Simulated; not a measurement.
System: NiO, space group Fm-3m (No. 225).

Starting cell:
```xyz
4
Lattice="2.0581 2.0581 0.0000 -2.0581 2.0581 0.0000 0.0000 0.0000 4.1161" Properties=species:S:1:pos:R:3 pbc="T T T"
Ni    0.0000    0.0000    0.0000
Ni    0.0000    2.0581    2.0581
O     0.0000    2.0581    0.0000
O     0.0000    0.0000    2.0581
```

Input of one of the runs behind the figure:
```
crystal:
  lattice:
    - [2.0580558067, 2.0580558067, 0.0]
    - [-2.0580558067, 2.0580558067, 0.0]
    - [0.0, 0.0, 4.1161116134]
  atoms:
    - { symbol: Ni, position: [0.0, 0.0, 0.0], spin: 1.14 }
    - { symbol: Ni, position: [0.5, 0.5, 0.5], spin: 1.14 }
    - { symbol: O, position: [0.5, 0.5, 0.0], spin: 0.2 }
    - { symbol: O, position: [0.0, 0.0, 0.5], spin: 0.2 }
basis:
  ecutwfc: 420
kpoints:
  mp_grid: { grid: [18, 18, 12] }
hamiltonian:
  xc: pbesol
scf:
  occupations: { method: gaussian, width: 0.1 }
output:
  forces: true
  stress: true
  eigenvalues: true
  populations: true
magnetization:
  spin_polarized: true
```

Launched with:
```bash
dft run input.yaml --threads 1 --pin off --max-ram 2560MiB --backend cpu --events-out ev --progress --plain --runs-dir out
```

Calculation: energy, stress and cell of a relaxed crystal along a series of strains, atoms and what the cell freedom names relaxed within the symmetry; stress is positive in compression; plane waves with PAW datasets, Γ-centred k mesh; energies extrapolated to zero smearing. Level: PBEsol, collinear spin. The state reached is ferromagnetic.

wave cutoff 420 eV; k mesh 18×18×12; occupations Gaussian; smearing width 0.1 eV; strain kind stretch along c with a and b held; cell freedom cell held, only c stretched.

What does the calculation give for the energy change and stress zz against strain? The strain takes the values −6, −4, −2, 0, 2, 4, 6 %.

The energy rises on both sides of the starting structure, which is therefore the lowest of these points. The energy change is 33.86 meV/atom at strain −6 % and 18.91 meV/atom at 6 %; the lowest computed point is at strain 0 % (0.00 meV/atom), in a single well. The stress zz falls from 24.33 GPa at strain −6 % to −10.29 GPa at 6 %, and changes sign near 0 %. The solid is metallic at every point.

```json
{"strain (%)": "-6", "energy change (meV/atom)": "33.86", "stress zz (GPa)": "24.33"}
{"strain (%)": "-4", "energy change (meV/atom)": "13.87", "stress zz (GPa)": "13.57"}
{"strain (%)": "-2", "energy change (meV/atom)": "3.11", "stress zz (GPa)": "6.09"}
{"strain (%)": "0", "energy change (meV/atom)": "0.00", "stress zz (GPa)": "-0.21"}
{"strain (%)": "2", "energy change (meV/atom)": "2.70", "stress zz (GPa)": "-4.48"}
{"strain (%)": "4", "energy change (meV/atom)": "9.18", "stress zz (GPa)": "-7.69"}
{"strain (%)": "6", "energy change (meV/atom)": "18.91", "stress zz (GPa)": "-10.29"}
```

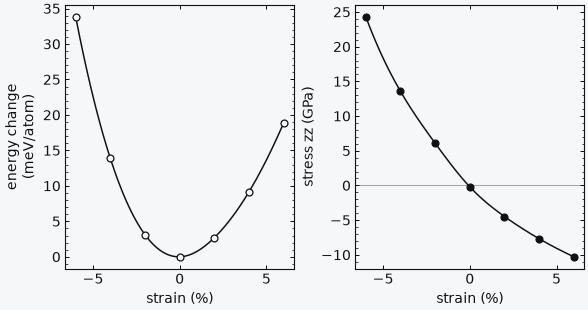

Limits of the calculation: another magnetic order may lie lower; given cell holds a small stress on this mesh.

Time and hardware: 7 timed runs behind this (PBEsol single point; inputs of 4 atoms) took 26 s to 1.8 min of wall time each (median 30 s), on one thread of AMD EPYC 9R45 (Zen 5) or Arm Neoverse V2. The hosts were shared, so the times are rough. The program was a development build.
